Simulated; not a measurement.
System: TiO₂, space group I4_1/amd (No. 141).

Starting cell:
```
CELL_PARAMETERS angstrom
-2.68476 2.68476 0.02016
-2.68476 -2.68476 0.02016
0.07240 0.00000 9.65989
ATOMIC_POSITIONS crystal
Ti 0.00001 0.24999 0.87500
Ti 0.50001 0.74999 0.37500
Ti 0.49999 0.25001 0.12500
Ti 0.99999 0.75001 0.62500
O 0.00000 0.25001 0.08113
O 0.50000 0.75001 0.58113
O 0.50000 0.24999 0.91887
O 0.00000 0.74999 0.41887
O 0.49999 0.75000 0.16887
O 0.99999 0.25000 0.66887
O 0.00001 0.75000 0.83113
O 0.50001 0.25000 0.33113
```

Method: rigid opening of a crystal across a plane by lengthening cell vector c along the normal, one cut a cell, unrelaxed, by plane-wave density functional theory with PAW datasets, free energies less that of the undisturbed cell; scalar-relativistic. Level: r2SCAN+U, no spin polarisation.

| setting | value |
| --- | --- |
| wave cutoff | 500 eV |
| k mesh | 6×6×3 |
| occupations | Gaussian |
| smearing width | 0.05 eV |
| k shift | (0, 0, 0) (mesh steps) |
| start | relaxed |
| height of the cut | 0 (fraction of cell vector c) |

Predict the separation energy against opening. The opening takes the values −0.30, 0.00, 0.25, 0.50, 1.00, 2.00, 3.00, 6.00 Å.

The energy levels off at about 2790 mJ/m², the work of separating the two rigid halves, or 1390 mJ/m² for each new face on average. The energy rises on both sides of the starting structure, which is therefore the lowest of these points. The separation energy is 1572.1 mJ/m² at opening −0.30 Å and 2787.8 mJ/m² at 6.00 Å; the lowest computed point is at opening 0.00 Å (0.0 mJ/m²), and no other minimum shows. The greatest sampled traction is 24.5 GPa. The opening at greatest traction is 0.5 Å.

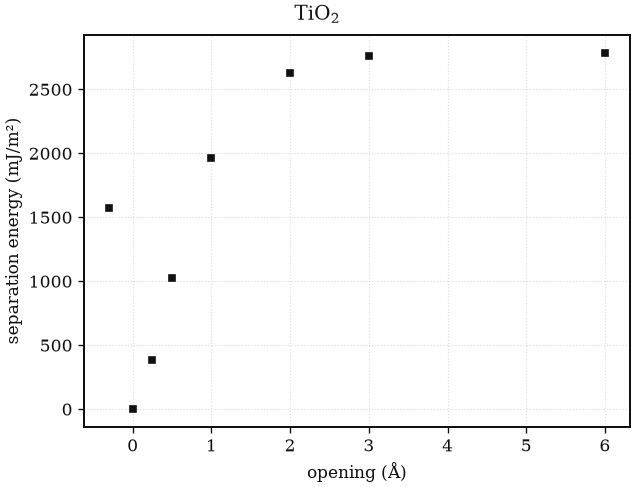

Limits of the calculation: odd k mesh can miss points on the zone edge.

Time and hardware: 8 of the runs behind this (r2SCAN+U single point; inputs of 12 atoms) took 33 to 87 s of wall time each (median 60 s), on 2 threads of Arm Neoverse V2. Launch command: `dft run input.yaml --threads 2 --pin off --max-ram 5120MiB --backend cpu --events-out ev --progress --plain --runs-dir out`. The hosts were shared, and the program was a development build.
